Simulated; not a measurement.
# Calculations on MgSe

### A change

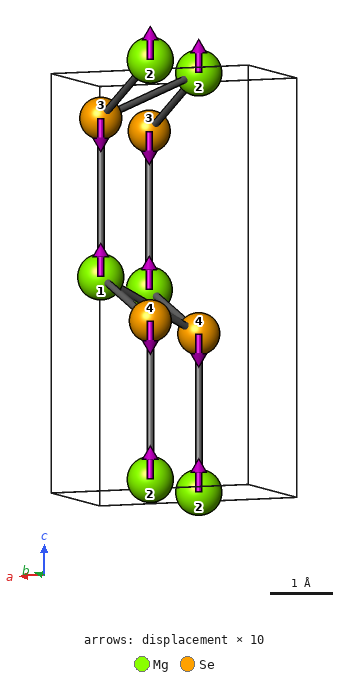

A symmetric starting cell of MgSe. The purple arrows show how the atoms are displaced (without the part that the change of the cell carries along), magnified 10 times. Besides, the cell is strained by −5.7 % along c and +3.3 % across it (volume +0.6 %). A ball-and-stick model of the cell of the calculation, repeated 1 × 2 × 1 with one cell outlined, seen from a free direction.

These are results of DFT PBEsol, scalar-relativistic, plane waves, PAW, not measurements. (plane-wave cutoff 420 eV; k-point mesh 9 × 9 × 4; occupations gaussian; smearing width 0.02 eV; no spin polarisation)

Q: How are the atoms displaced, and what does the calculation give?

A: Atoms are displaced by 0.06 Å relative to the cell: Mg1 0.06 Å along +c, Se3 0.06 Å along −c. No relaxation follows. The starting cell wasn't computed here and needn't be at equilibrium, so the pressure needn't be due to the change alone. The pressure is 1.5 GPa (not all of it need come from the change, since the unchanged cell can be under pressure at this level too). The principal stresses (compression positive) are 11.4 GPa along c and −3.5 GPa across it. The largest forces, 1.9 eV/Å, act on Mg1, Mg2, Se3 and Se4; on Se4 it points along +c. The forces point straight back along the displacements (cosine −1.00). Some distances before and after: Mg–Se 2.576 → 2.319 to 2.672 Å. The space group stays P6_3mc (No. 186).

### A change

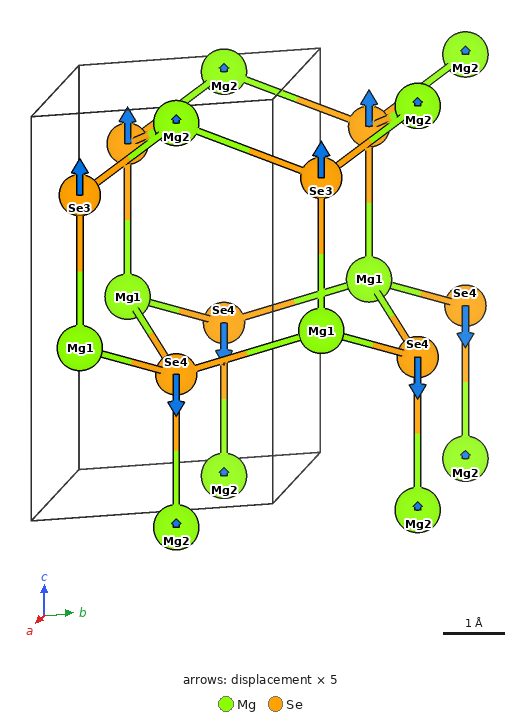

A symmetric starting cell of MgSe. The blue arrows show how the atoms are displaced (without the part that the change of the cell carries along), magnified 5 times. Besides, the cell is strained by −1.8 % along c and −3.3 % across it (volume −8.2 %). A ball-and-stick model of the cell of the calculation, repeated 2 × 2 × 1 with one cell outlined, seen slightly off an axis.

The calculation used DFT PBEsol, scalar-relativistic, plane waves, PAW. (plane-wave cutoff 420 eV; k-point mesh 9 × 9 × 4; occupations gaussian; smearing width 0.02 eV; no spin polarisation)

**How are the atoms displaced, and what does the calculation give?**

Atoms are displaced by up to 0.15 Å (root mean square over those that move 0.10 Å) relative to the cell: Mg2 0.03 Å along +c, Se4 0.15 Å along −c. No relaxation follows. The starting cell wasn't computed here and needn't be at equilibrium, so the pressure needn't be due to the change alone. The pressure is 5.1 GPa (not all of it need come from the change, since the unchanged cell can be under pressure at this level too). The principal stresses (compression positive) are 5.5 GPa along c and 4.9 GPa across it. The largest force is 1.7 eV/Å, on Se4, along +c. The forces mostly point back along the displacements (cosine −0.96). Among the bonded contacts that change: Mg–Se 2.576 → 2.356 to 2.672 Å. The space group (tolerance 0.01 Å) goes from P6_3mc (No. 186) to P3m1 (No. 156).

### Distortion

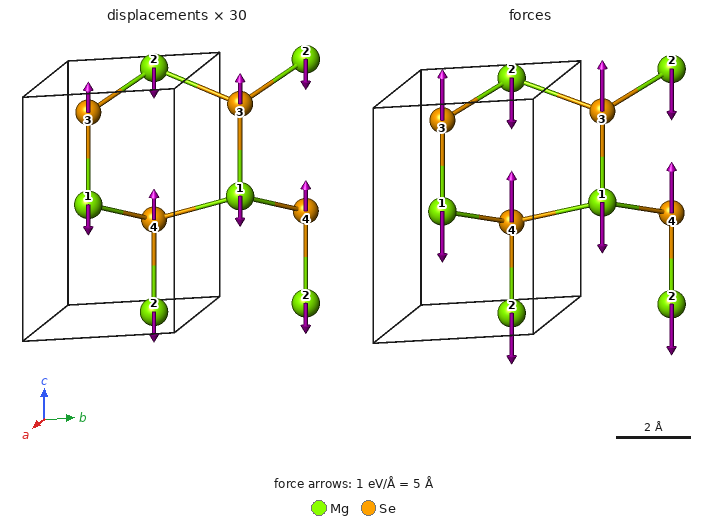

Left: a symmetric starting cell of MgSe, with purple arrows for the displacements applied to it (without the part that the change of the cell carries along). Right: the displaced structure with the computed forces. Besides, the cell is strained by −3.6 % along c and +5.4 % across it (volume +7.0 %). A ball-and-stick model of the cell of the calculation, repeated 1 × 2 × 1 with one cell outlined, seen slightly off an axis.

The calculation used DFT PBEsol, scalar-relativistic, plane waves, PAW. Settings: plane-wave cutoff 420 eV; k-point mesh 9 × 9 × 4; occupations gaussian; smearing width 0.02 eV; no spin polarisation.

### How do the forces relate to the distortion?

Atoms are displaced by 0.03 Å relative to the cell: Mg2 0.03 Å along −c, Se3 0.03 Å along +c. No relaxation follows. The starting cell wasn't computed here and needn't be at equilibrium, so the pressure needn't be due to the change alone. Near-neighbour distances before and after: Mg–Se 2.576 → 2.544 to 2.673 Å. The space group stays P6_3mc (No. 186). The pressure is −2.9 GPa (not all of it need come from the change, since the unchanged cell can be under pressure at this level too). The principal stresses (compression positive) are 0.1 GPa along c and −4.4 GPa across it. The largest forces, 0.29 eV/Å, act on Mg1, Mg2, Se3 and Se4; on Se3 it points along +c. The forces point along the displacements (cosine 1.00).

Time and hardware: 3 timed runs behind this (PBEsol single point; inputs of 4 atoms) took 20 to 26 s of wall time each, on one thread (processor not recorded). Launch command: `dft run input.yaml --threads 1 --pin off --max-ram 1331MiB --backend cpu --events-out ev --progress --plain --runs-dir out`. The program was a development build.
